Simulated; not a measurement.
System: Al₂₄N₂₅ (cell charge −2, with a compensating background) (cell with a defect).

Al₂₄N₂₅ (cell charge −2, with a compensating background) (cell with a defect), 49 atoms, a = 8.02 Å, b = 8.02 Å, c = 8.02 Å, α = 85.02°, β = 85.02°, γ = 85.02°.

Spin-polarised.

The calculation used an electronic-structure code, DFT PBE, scalar-relativistic, plane waves, PAW.

Predict the valence pseudo-density, electron localisation function and spin density between the atoms.

Answer. Al–N (1.84 Å): ρ is about 0.74 e/Å³ halfway; the ELF peaks at about 0.90 between the atoms, as expected for a shared but strongly polarised pair.
Al–N (1.84 Å): ρ at the midpoint is about 0.74 e/Å³; the ELF peaks at about 0.90 between the atoms (a polar covalent bond).
Al–N (1.92 Å): ρ is about 0.65 e/Å³ halfway; the ELF peaks at about 0.90 between the atoms: a polar covalent bond.
Al–N (1.92 Å): the density is about 0.65 e/Å³ at the midpoint; the ELF peaks at about 0.90 between the atoms; a shared but strongly polarised pair.
The spin density sits on N: +0.4 μB in one cell of 49 atoms: with much of the spin spread outside that site. The cell of the calculation (49 atoms) carries 1.0 μB of net spin moment.

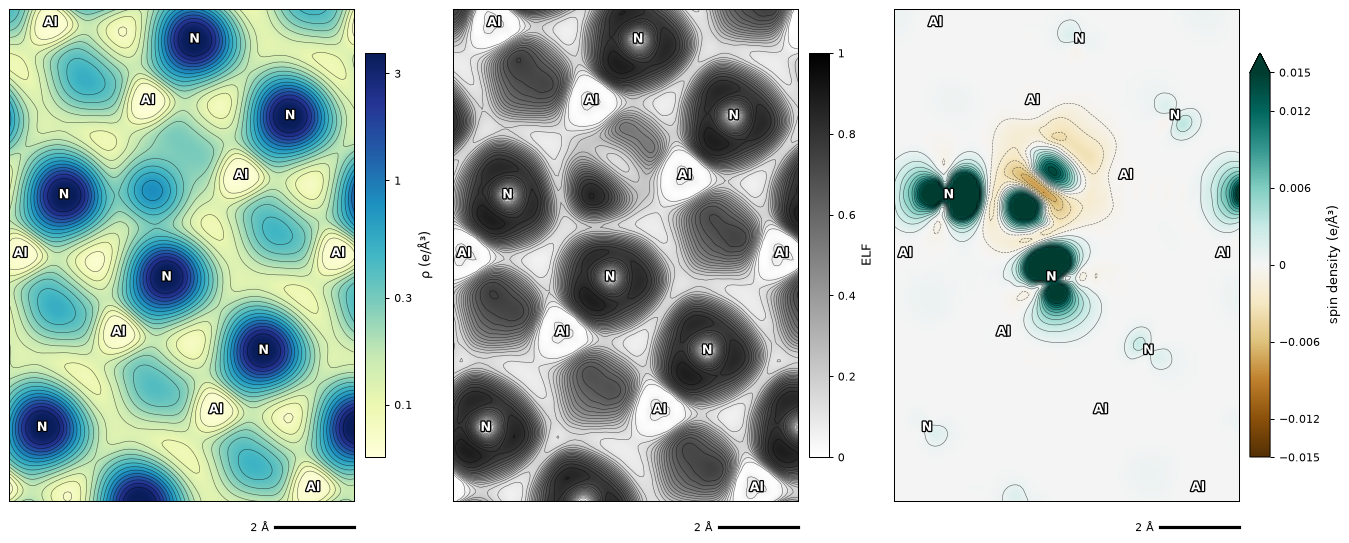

Computed valence pseudo-density, electron localisation function and spin density on the (011̄) plane of the calculation cell, in this order. Atoms just off the plane (Al, 0.8 Å away and N, 0.9 Å away) can leave unmarked features too.

The density is the valence pseudo-density of a PAW calculation; it isn't the true density close to the nuclei.

Cost: a run of the PBE relaxation behind this (49 atoms in its input) took 2 min of wall time on 4 threads of Arm Neoverse V1, with a peak memory of 1.8 GiB. The command was `dft run input.yaml --threads 4 --pin off --max-ram 8192MiB --backend cpu --events-out ev --progress --plain --runs-dir out`. The host was shared, so the time is rough. The program was a development build.
